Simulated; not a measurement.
**Al₄Ga₂BiN₈: single-point calculation (part 2 of 2)**

Al₄Ga₂BiN₈ (defect cell, 15 atoms in the cell); DFT, PBE, plane waves, PAW, spin-polarised; cutoff 420 eV, 3×3×3 k-mesh, Gaussian smearing of 0.02 eV, collinear spins. The structure derives from a Materials Project entry. Some settings of this run were made unusual or wrong on purpose.

Geometry of the input (Å; fractional positions):
```
3.1683  3.1683  -4.4631
-3.1683  3.1683  4.4631
3.1683  -3.1683  4.4631
Al 0.5035  0.4995  0.5030
Al 0.4965  -0.0005  -0.0039
Al 0.0034  -0.0005  0.5030
Al -0.0034  0.4995  -0.0039
Bi 0.0000  0.0175  0.0175
Ga 0.5000  0.0070  0.5070
Ga 0.0000  0.4908  0.4908
N  0.2385  0.3551  0.5936
N  0.2600  0.8675  0.1275
N  0.7400  0.8675  0.6075
N  0.7615  0.3551  0.1166
N  0.2773  0.4197  0.1423
N  0.2449  0.8733  0.6284
N  0.7227  0.8650  0.1423
N  0.7551  0.3835  0.6284
```

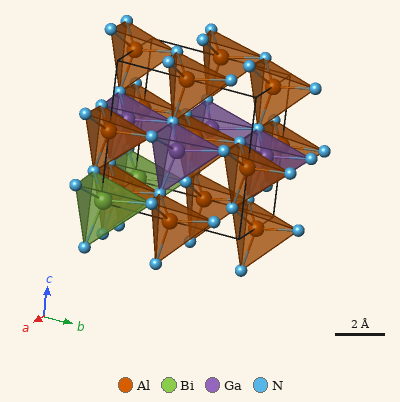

**Figure 1.** The structure as given in the input (polyhedral view of the cell of the calculation, seen slightly off an axis; polyhedra are completed across the faces of the cell). An atom can appear more than once, as a periodic image.

**Log, continued**
```
SCF iter  45: F=—  HF=-25193.187455 eV  |F-HF|=—  |Δ(HF+E_count)|=   5.78e-2  Δρ=4.19e-2 (↑4.19e-2 ↓4.02e-2)  dr2=1.31e1  dr2_m=1.48e-1  M=0.999 μB ∫|m|=1.102 μB  β_m=0.02  ethr=3.10e-3  ⟨swp⟩=1.0  Hψ=857  notcnv=0  defer=135
SCF iter  46: F=—  HF=-25193.130624 eV  |F-HF|=—  |Δ(HF+E_count)|=   5.68e-2  Δρ=4.16e-2 (↑4.16e-2 ↓4.00e-2)  dr2=1.29e1  dr2_m=1.45e-1  M=1.000 μB ∫|m|=1.102 μB  β_m=0.02  ethr=3.10e-3  ⟨swp⟩=1.0  Hψ=857  notcnv=0  defer=135
SCF iter  47: F=—  HF=-25193.074760 eV  |F-HF|=—  |Δ(HF+E_count)|=   5.59e-2  Δρ=4.12e-2 (↑4.12e-2 ↓3.97e-2)  dr2=1.27e1  dr2_m=1.41e-1  M=1.000 μB ∫|m|=1.102 μB  β_m=0.02  ethr=3.10e-3  ⟨swp⟩=1.0  Hψ=857  notcnv=0  defer=135
SCF iter  48: F=—  HF=-25193.019839 eV  |F-HF|=—  |Δ(HF+E_count)|=   5.49e-2  Δρ=4.09e-2 (↑4.09e-2 ↓3.94e-2)  dr2=1.25e1  dr2_m=1.38e-1  M=1.000 μB ∫|m|=1.102 μB  β_m=0.02  ethr=3.10e-3  ⟨swp⟩=1.0  Hψ=877  notcnv=0  defer=135
SCF iter  49: F=—  HF=-25192.965847 eV  |F-HF|=—  |Δ(HF+E_count)|=   5.40e-2  Δρ=4.06e-2 (↑4.06e-2 ↓3.91e-2)  dr2=1.23e1  dr2_m=1.34e-1  M=1.000 μB ∫|m|=1.102 μB  β_m=0.02  ethr=3.10e-3  ⟨swp⟩=1.0  Hψ=857  notcnv=0  defer=135
SCF iter  50: F=—  HF=-25192.912752 eV  |F-HF|=—  |Δ(HF+E_count)|=   5.31e-2  Δρ=4.02e-2 (↑4.02e-2 ↓3.88e-2)  dr2=1.21e1  dr2_m=1.31e-1  M=1.000 μB ∫|m|=1.102 μB  β_m=0.02  ethr=3.10e-3  ⟨swp⟩=1.0  Hψ=857  notcnv=0  defer=135
SCF iter  51: F=—  HF=-25192.860537 eV  |F-HF|=—  |Δ(HF+E_count)|=   5.22e-2  Δρ=3.99e-2 (↑3.99e-2 ↓3.85e-2)  dr2=1.19e1  dr2_m=1.27e-1  M=1.000 μB ∫|m|=1.101 μB  β_m=0.02  ethr=3.10e-3  ⟨swp⟩=1.0  Hψ=857  notcnv=0  defer=135
SCF iter  52: F=—  HF=-25192.809168 eV  |F-HF|=—  |Δ(HF+E_count)|=   5.14e-2  Δρ=3.96e-2 (↑3.96e-2 ↓3.83e-2)  dr2=1.17e1  dr2_m=1.23e-1  M=1.000 μB ∫|m|=1.101 μB  β_m=0.02  ethr=3.10e-3  ⟨swp⟩=1.0  Hψ=857  notcnv=0  defer=135
SCF iter  53: F=—  HF=-25192.758636 eV  |F-HF|=—  |Δ(HF+E_count)|=   5.05e-2  Δρ=3.93e-2 (↑3.93e-2 ↓3.80e-2)  dr2=1.16e1  dr2_m=1.20e-1  M=1.000 μB ∫|m|=1.101 μB  β_m=0.02  ethr=3.10e-3  ⟨swp⟩=1.0  Hψ=877  notcnv=0  defer=135
SCF iter  54: F=—  HF=-25192.708921 eV  |F-HF|=—  |Δ(HF+E_count)|=   4.97e-2  Δρ=3.89e-2 (↑3.89e-2 ↓3.77e-2)  dr2=1.14e1  dr2_m=1.16e-1  M=1.000 μB ∫|m|=1.101 μB  β_m=0.02  ethr=3.10e-3  ⟨swp⟩=1.0  Hψ=873  notcnv=0  defer=135
SCF iter  55: F=—  HF=-25192.660012 eV  |F-HF|=—  |Δ(HF+E_count)|=   4.89e-2  Δρ=3.86e-2 (↑3.86e-2 ↓3.74e-2)  dr2=1.12e1  dr2_m=1.13e-1  M=1.000 μB ∫|m|=1.100 μB  β_m=0.02  ethr=3.10e-3  ⟨swp⟩=1.0  Hψ=877  notcnv=0  defer=135
SCF iter  56: F=—  HF=-25192.611894 eV  |F-HF|=—  |Δ(HF+E_count)|=   4.81e-2  Δρ=3.83e-2 (↑3.83e-2 ↓3.72e-2)  dr2=1.10e1  dr2_m=1.09e-1  M=1.000 μB ∫|m|=1.100 μB  β_m=0.02  ethr=3.10e-3  ⟨swp⟩=1.0  Hψ=857  notcnv=0  defer=135
SCF iter  57: F=—  HF=-25192.564551 eV  |F-HF|=—  |Δ(HF+E_count)|=   4.73e-2  Δρ=3.80e-2 (↑3.80e-2 ↓3.69e-2)  dr2=1.09e1  dr2_m=1.06e-1  M=1.000 μB ∫|m|=1.100 μB  β_m=0.02  ethr=3.10e-3  ⟨swp⟩=1.0  Hψ=873  notcnv=0  defer=135
SCF iter  58: F=—  HF=-25192.517978 eV  |F-HF|=—  |Δ(HF+E_count)|=   4.66e-2  Δρ=3.77e-2 (↑3.77e-2 ↓3.66e-2)  dr2=1.07e1  dr2_m=1.03e-1  M=1.000 μB ∫|m|=1.100 μB  β_m=0.02  ethr=3.10e-3  ⟨swp⟩=1.0  Hψ=857  notcnv=0  defer=135
SCF iter  59: F=—  HF=-25192.472156 eV  |F-HF|=—  |Δ(HF+E_count)|=   4.58e-2  Δρ=3.74e-2 (↑3.74e-2 ↓3.64e-2)  dr2=1.05e1  dr2_m=1.00e-1  M=1.000 μB ∫|m|=1.099 μB  β_m=0.02  ethr=3.10e-3  ⟨swp⟩=1.0  Hψ=896  notcnv=0  defer=135
SCF iter  60: F=—  HF=-25192.427077 eV  |F-HF|=—  |Δ(HF+E_count)|=   4.51e-2  Δρ=3.71e-2 (↑3.71e-2 ↓3.61e-2)  dr2=1.04e1  dr2_m=9.70e-2  M=1.000 μB ∫|m|=1.099 μB  β_m=0.02  ethr=3.10e-3  ⟨swp⟩=1.0  Hψ=873  notcnv=0  defer=135
SCF iter  61: F=—  HF=-25192.382866 eV  |F-HF|=—  |Δ(HF+E_count)|=   4.42e-2  Δρ=3.68e-2 (↑3.68e-2 ↓3.58e-2)  dr2=1.02e1  dr2_m=9.42e-2  M=1.000 μB ∫|m|=1.099 μB  ethr=1.08e-6  ⟨swp⟩=11.3  Hψ=6222  notcnv=0
Mixer restart at iter 61: flushing history
iteration 61: the SCF's residuals had fallen too slowly under its mixing. It goes on by minimising its free energy, and can end on another state than longer mixing would; under `scf.algorithm: density_mixing` no SCF does so, but by `scf.convergence.dm_fallback`
SCF iter  62: F=—  HF=-25190.593473 eV  |F-HF|=—  |Δ(HF+E_count)|=    1.79e0  Δρ=2.77e-2 (↑2.26e-2 ↓2.77e-2)  dr2=4.19e0  dr2_m=4.98e-2  M=1.074 μB ∫|m|=1.106 μB  ethr=1.08e-6  ⟨swp⟩=11.4  Hψ=11242  notcnv=0
SCF iter  63: F=—  HF=-25189.589698 eV  |F-HF|=—  |Δ(HF+E_count)|=    1.00e0  Δρ=7.48e-3 (↑7.48e-3 ↓4.01e-3)  dr2=1.05e-1  dr2_m=4.07e-2  M=1.074 μB ∫|m|=1.113 μB  ethr=1.08e-6  ⟨swp⟩=10.4  Hψ=8119  notcnv=0
SCF iter  64: F=—  HF=-25189.596324 eV  |F-HF|=—  |Δ(HF+E_count)|=   6.63e-3  Δρ=1.11e-3 (↑1.00e-3 ↓1.11e-3)  dr2=3.37e-3  dr2_m=1.05e-3  M=1.074 μB ∫|m|=1.164 μB  ethr=1.08e-6  ⟨swp⟩=8.4  Hψ=6692  notcnv=0
SCF iter  65: F=—  HF=-25189.596529 eV  |F-HF|=—  |Δ(HF+E_count)|=   2.05e-4  Δρ=1.92e-4 (↑1.06e-4 ↓1.92e-4)  dr2=7.32e-5  dr2_m=1.88e-5  M=1.074 μB ∫|m|=1.177 μB  ethr=1.08e-6  ⟨swp⟩=6.2  Hψ=5420  notcnv=0
SCF iter  66: F=—  HF=-25189.596527 eV  |F-HF|=—  |Δ(HF+E_count)|=   2.18e-6  Δρ=2.80e-5 (↑2.80e-5 ↓1.23e-5)  dr2=1.38e-6  dr2_m=4.45e-7  M=1.074 μB ∫|m|=1.179 μB  ethr=7.87e-8  ⟨swp⟩=4.1  Hψ=3185  notcnv=0
SCF iter  67: F=—  HF=-25189.596527 eV  |F-HF|=—  |Δ(HF+E_count)|=   1.01e-7  Δρ=3.53e-6 (↑1.46e-6 ↓3.53e-6)  dr2=2.31e-8  dr2_m=6.16e-9  M=1.074 μB ∫|m|=1.180 μB  ethr=1.08e-10  ⟨swp⟩=3.7  Hψ=4037  notcnv=0
SCF iter  68: F=-25189.596527 eV  HF=-25189.596527 eV  |F-HF|=2.80e-10  |Δ(HF+E_count)|=  2.22e-10  Δρ=5.32e-7 (↑5.32e-7 ↓2.41e-7)  dr2=4.73e-10  dr2_m=1.55e-10  M=1.074 μB ∫|m|=1.180 μB  ethr=2.48e-11  ⟨swp⟩=1.9  Hψ=2848  notcnv=0
SCF iter  69: F=-25189.596527 eV  HF=-25189.596527 eV  |F-HF|=2.84e-10  |Δ(HF+E_count)|=  3.64e-12  Δρ=5.33e-7 (↑5.33e-7 ↓2.42e-7)  dr2=4.76e-10  dr2_m=1.56e-10  M=1.074 μB ∫|m|=1.180 μB  ethr=1.00e-12  ⟨swp⟩=1.0  Hψ=2900  notcnv=0
SCF 1 converged in 69 iterations: F = -25189.596527 eV  dr2 = 4.76e-10
  greatest PAW one-centre occupation: 0.996 electrons in one spin orbital (limit 2), on the Ga atom at site 6 (counted from 0), in its partial waves of l = 2
```

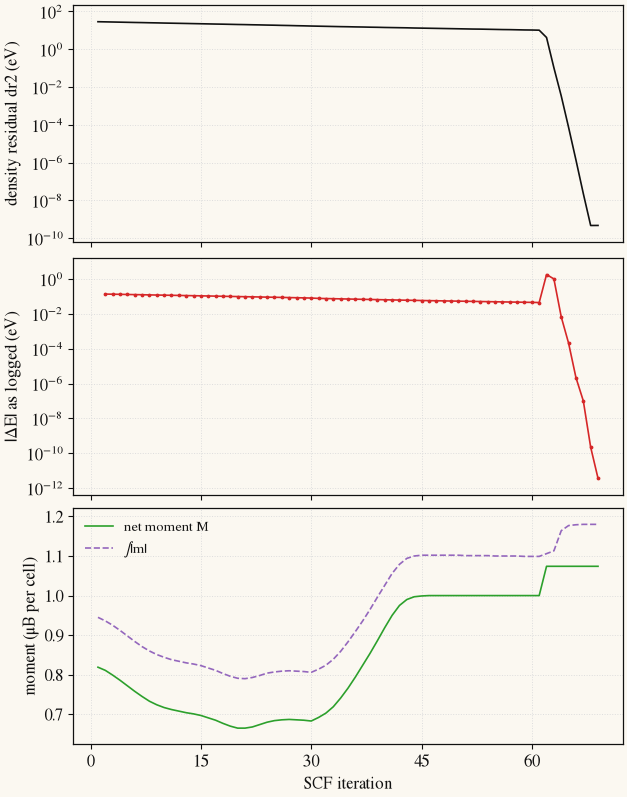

**Figure 2.** Convergence of the self-consistent field: density residual dr2, size of the energy change and magnetic moment against the SCF iteration. The residual lingers near 15 from about step 1 to 61 before it falls again. The net moment goes from 0.8 to 1.1 μB per cell.

```
SCF converged after 69 iterations
Magnetization: 1.0741 μB (47.0370 up, 45.9630 down)
Absolute magnetization: 1.1818 μB (∫|ρ↑−ρ↓|, with the PAW one-centre terms)
Spin contamination: 0.0071 ħ² per cell (⟨S²⟩ above its minimum at these occupations)
Per-site moments (μB) at R_I (Å): [(-0.00043859273480746235, 0.7614206194775625), (-0.0004385927348074353, 0.7614206194775628), (-0.00043859273480732855, 0.7614206194775626), (-0.00043859273480739756, 0.7614206194775629), (0.0007325262689022172, 0.8583731852410242), (3.860267348604036e-5, 0.8027699999707499), (0.0027543849821722423, 0.7988536904476023), (0.2923245313539598, 0.7614206194775625), (-0.0018184768434050156, 0.7854354972002369), (-0.0018184768434050666, 0.7854354972002369), (0.29232453135395986, 0.7614206194775628), (0.11048596448883863, 0.7744878790925783), (0.00042355605981090363, 0.7838806870424851), (0.11048596448883868, 0.7744878790925783), (0.00042355605981103087, 0.7838806870424851)]
Free energy (F): -25189.596527 eV
Harris-Foulkes:  -25189.596527 eV  (|F-HF|=2.84e-10)
Internal energy: -25189.595840 eV  (E = F + TS)
E sigma→0 (E₀):  -25189.596184 eV
Entropy (-TS):   -0.000686 eV (-0.046 meV/atom)
Fermi energy:    9.014372 eV
--- Per-component energies (eV) ---
  E_band       = -103.528162
  E_kinetic    = 1688.811994
  E_local      = -7789.024872  (includes V_loc(G=0)·N_el)
  E_nonlocal   = 1831.409749
  E_hartree    = 3226.630224
  E_xc         = -931.521289
  E_vxc        = -990.925089  (∫ρ·V_xc dr)
  E_paw        = -17542.857032  (= ΣΔE_a)
  E_vpaw       = -1297.060771  (= ΣTr[D̂ρ^β])
  E_aug_tail   = 0.000137  (compensation charges beyond the density's cutoff)
  E_ewald      = -5673.044752
  E_smearing   = -0.000686  (= −TS)
  E_closure    = 0.000000  (closes the sum)
  Σ components = -25189.596527   (vs F -25189.596527, Δ=0.00e0)
--- Forces (eV/Å), atoms counted from 1 ---
  atom   1  Al     0.00201171     0.00062004     0.00463315
  atom   2  Al    -0.00201171    -0.00062004     0.00463315
  atom   3  Al     0.00201171    -0.00062004     0.00463315
  atom   4  Al    -0.00201171     0.00062004     0.00463315
  atom   5  Bi     0.00000000     0.00000000     0.01314100
  atom   6  Ga     0.00000000     0.00000000    -0.00362133
  atom   7  Ga     0.00000000     0.00000000     0.00332848
  atom   8  N     -0.00114532     0.00000000     0.00237255
  atom   9  N      0.00140347     0.00000000    -0.01156122
  atom  10  N     -0.00140347     0.00000000    -0.01156122
  atom  11  N      0.00114532     0.00000000     0.00237255
  atom  12  N      0.00000000    -0.00049260    -0.00507739
  atom  13  N      0.00000000    -0.00436754    -0.00143045
  atom  14  N      0.00000000     0.00049260    -0.00507739
  atom  15  N      0.00000000     0.00436754    -0.00143045
  max |Σ_I F_I| component: 1.23e-5 eV/Å
--- Band table (eV; the first three rows and the last of 16) ---
  k-point 0 ↑: bands = ["-14.7739", "-14.7310", "-14.6869", "-14.5303", "-14.5011", "-8.2908", "-6.6586", "-6.6266", "-6.5258", "-5.7382", "-5.6498", "-5.5948", "-5.5935", "-5.3341", "-5.2732", "-4.9699", "-4.9185", "-4.8492", "-4.8017", "-4.7306", "-3.9873", "-3.9353", "-3.6914", "-1.4429", "1.0130", "1.5683", "1.7695", "2.0105", "2.8085", "4.5155", "5.1248", "5.2877", "5.4088", "5.5552", "5.6399", "5.8601", "6.7042", "6.7648", "6.7796", "6.7934", "6.9543", "7.2270", "7.2532", "7.4140", "8.3809", "8.4207", "8.4386", "8.5910", "10.6543", "11.3243", "11.5182", "11.6333", "13.3620", "13.7883", "14.3054", "14.7959", "16.2509", "16.3331", "16.6488", "16.9666", "17.1937", "17.6559"]
  k-point 1 ↑: bands = ["-14.7736", "-14.7296", "-14.6863", "-14.5301", "-14.5011", "-7.9813", "-6.8753", "-6.6066", "-6.5098", "-6.0409", "-5.6705", "-5.5992", "-5.5819", "-5.4799", "-5.2640", "-5.0080", "-4.9156", "-4.9081", "-4.7884", "-4.7016", "-4.1747", "-3.9836", "-3.7142", "-0.7638", "1.5597", "2.2875", "2.3011", "2.6867", "3.0482", "4.0890", "4.3322", "4.9022", "5.0636", "5.5033", "5.6421", "5.7325", "5.7884", "6.0047", "6.1110", "6.4642", "6.5926", "6.5969", "7.2694", "7.3155", "7.6460", "8.3455", "8.3531", "9.7125", "11.5879", "12.3592", "12.5907", "12.6639", "14.0394", "14.3155", "14.5278", "14.7621", "15.4009", "16.1632", "16.3242", "16.9848", "17.0331", "17.5717"]
  k-point 2 ↑: bands = ["-14.7731", "-14.7312", "-14.6867", "-14.5301", "-14.5011", "-8.0659", "-6.6838", "-6.6491", "-6.5443", "-5.9170", "-5.6662", "-5.5979", "-5.5880", "-5.4044", "-5.3214", "-5.0265", "-4.9574", "-4.9385", "-4.7904", "-4.7333", "-4.2075", "-3.9917", "-3.7328", "-0.8406", "1.5594", "2.0630", "2.5192", "2.7771", "3.1278", "4.3952", "4.5851", "4.7352", "4.9219", "5.4082", "5.4439", "5.5801", "5.8002", "6.0016", "6.0562", "6.5377", "6.7778", "6.8516", "7.0533", "7.0597", "7.4279", "8.4032", "8.4201", "9.8868", "11.5726", "12.2422", "12.4226", "12.9220", "13.7174", "14.6140", "14.8876", "15.0857", "15.6679", "15.9483", "16.2544", "17.0676", "17.1964", "17.4106"]
  k-point 7 ↓: bands = ["-14.7729", "-14.7306", "-14.6824", "-14.5303", "-14.5001", "-7.8909", "-6.7356", "-6.6661", "-6.5179", "-5.9715", "-5.5932", "-5.5694", "-5.4822", "-5.3554", "-5.2789", "-5.0444", "-4.9720", "-4.8007", "-4.7992", "-4.7072", "-4.0939", "-3.8973", "-3.3662", "-0.4549", "1.8341", "2.5726", "2.7712", "2.9084", "3.1464", "4.0694", "4.3651", "4.8958", "4.9013", "4.9064", "5.5778", "5.5786", "5.6796", "6.1589", "6.2462", "6.4239", "6.7186", "6.8033", "6.8577", "7.0795", "8.1114", "8.5003", "9.2462", "10.4569", "12.1219", "12.2334", "13.2413", "13.2846", "14.6376", "14.7637", "15.1499", "15.3133", "15.6454", "15.7330", "16.0445", "16.6256", "17.5416", "17.6311"]
```

**Outcome**

```tsv
quantity	value
outcome	converged
electrons treated	93
free energy	−25189.5965 eV
Fermi energy	9.014 eV
gap on the k-point mesh	none (metallic)
net moment of the cell	1.07 μB
integrated absolute moment	1.18 μB
largest force (length of the vector)	0.013 eV/Å
wall time	29 s (CPU time 1.7 min)
peak memory	0.87 GiB
```

**Remarks**

This input holds a deliberate fault: mixing far too weak (`scf.mixing`). The run converged; whether the setting changed the result can't be told without a sound run beside it. The program warns: the hold on the spins was released; no lower state was ruled out.
